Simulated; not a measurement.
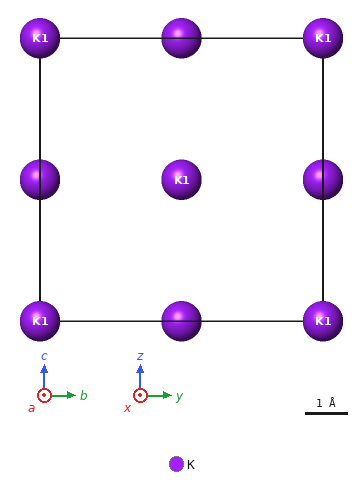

Solid K (Fm-3m): the cell is strained along y alone, with the atoms kept at their fractional coordinates. x, y and z are the Cartesian axes of the input. The picture shows the reference cell. The picture is a ball-and-stick view of the conventional cell (4 times the calculation's cell), seen along the a axis. Lengths and directions refer to the drawn axes.

All numbers below come from an electronic-structure code, DFT PBE+D3(BJ), scalar-relativistic, plane waves, PAW. Set-up: plane-wave cutoff 420 eV; k-point mesh 12 × 12 × 12; occupations gaussian; smearing width 0.15 eV; no spin polarisation. Energies (free energies at the smearing named) are counted from the cell as listed in its source, which wasn't relaxed.

Input file:
```yaml
crystal:
  lattice:
    - [0.0, 3.391872818, 3.391872818]
    - [3.391872818, 0.0, 3.391872818]
    - [3.391872818, 3.391872818, 0.0]
  atoms:
    - { symbol: K, position: [0.0, 0.0, 0.0] }
basis:
  ecutwfc: 420
kpoints:
  mp_grid: { grid: [12, 12, 12] }
hamiltonian:
  xc: pbe
  dispersion: d3bj
scf:
  occupations: { method: gaussian, width: 0.15 }
output:
  forces: true
  stress: true
  eigenvalues: true
```

Predict the energy profile (the strain: −0.040, −0.030, −0.020, −0.010, 0.000, 0.010, 0.020, 0.030, 0.035, 0.040).

| strain | ΔE (meV/atom) |
| --- | --- |
| −0.040 | −6.6 |
| −0.030 | −5.2 |
| −0.020 | −3.6 |
| −0.010 | −1.9 |
| 0.000 | 0.0 |
| 0.010 | 2.0 |
| 0.020 | 4.2 |
| 0.030 | 6.5 |
| 0.035 | 7.7 |
| 0.040 | 9.0 |

The lowest computed point lies at the strain −0.04 (−6.6 meV/atom). The energy is still falling at the end of the range, so the minimum along this coordinate lies there or beyond. The end points stand at −6.6 meV/atom (−0.04) and 9.0 meV/atom (0.04). The curvature at zero strain, (1/V) d²E/dε², is about 3.1 GPa; it is C₂₂ with clamped ions. The distortion takes the space group from Fm-3m to I4/mmm. At the strain −0.04 the cell of the drawing goes b 6.784 → 6.512 Å.

As a plot:

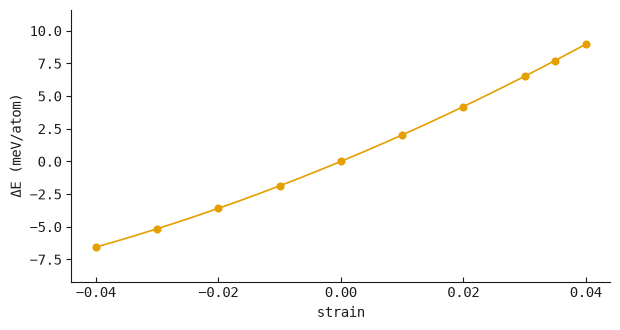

Run times: 10 of the runs behind this (PBE+D3(BJ) single point) needed 1.8 to 3.7 s of wall time each (median 3.5 s), on one thread (processor not recorded). The program was a development build.
